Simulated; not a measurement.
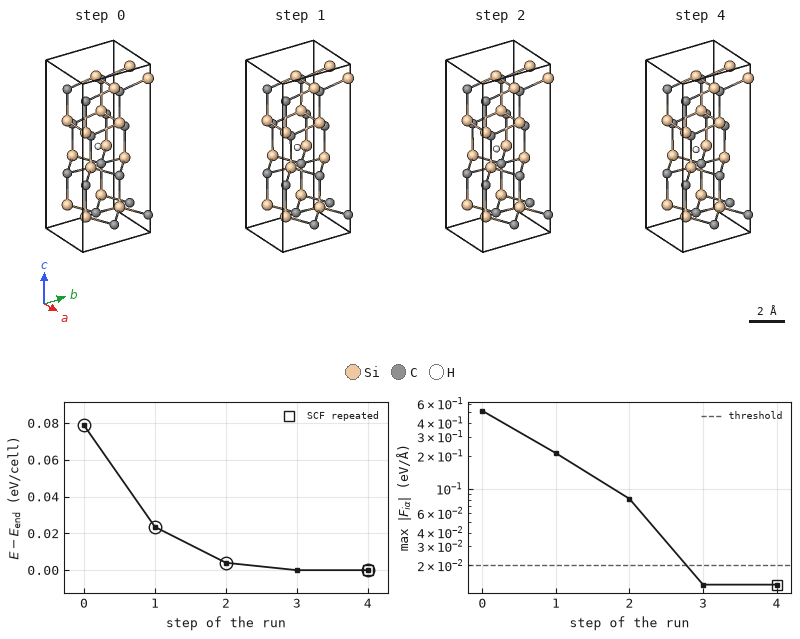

Frames of a relaxation of a defect cell of composition Si₁₆HC₁₆, marked on the history of the run. A ball-and-stick model of the cell of the calculation (origin shifted), seen slightly off an axis.

Case: H interstitial, charge +0, atoms relaxed.

Theory: DFT PBE, scalar-relativistic, plane waves, PAW. Settings: plane-wave cutoff 420 eV; k-point mesh 2 × 2 × 2; occupations gaussian; smearing width 0.02 eV; collinear spin; atoms relaxed in a fixed cell; force threshold 0.02 eV/Å; at most 60 steps.

What happens along the run?

Answer. After 3 accepted moves (4 points after the start) the energy has fallen by 78.8 meV per cell of the calculation. The largest force component goes from 0.52 to 0.013 eV/Å. 1 step only repeated the SCF at the same geometry. The atom that moves furthest is the H atom (0.26 Å roughly along [−2 −1 −2]). Largest moves by element: H 0.26 Å, C 0.03 Å, Si 0.02 Å. The lattice vectors keep their values. Near-neighbour distances that change, for instance: C–Si 1.896 → 1.880 Å, C–Si 1.905 → 1.916 Å. Among the angles between lasting bonds that change: Si–C–Si 109.4° → 107.2°. The run took 2.4 min on 4 threads of AMD EPYC 7571 (shared host), peak memory 1.4 GiB. From step 0 to 1: the H atom moves most (0.09 Å), energy −55.2 meV per cell of the calculation. From step 1 to 2: the H atom moves most (0.11 Å), energy −19.5 meV per cell of the calculation. From step 2 to 4: the H atom moves most (0.06 Å), energy −4.0 meV per cell of the calculation.

| step | E − E(0), meV/atom | largest force component, eV/Å | note |
| --- | --- | --- | --- |
| 0 | 0.00 | 0.5164 |  |
| 1 | -1.67 | 0.2120 |  |
| 2 | -2.27 | 0.0812 |  |
| 3 | -2.39 | 0.0134 |  |
| 4 | -2.39 | 0.0134 | same geometry, SCF repeated |

Limits of the set-up: the k-point mesh may be coarse for a cell with partly filled bands; the periodic images lie only 6.2 Å apart, so the values are limited by the cell's size.
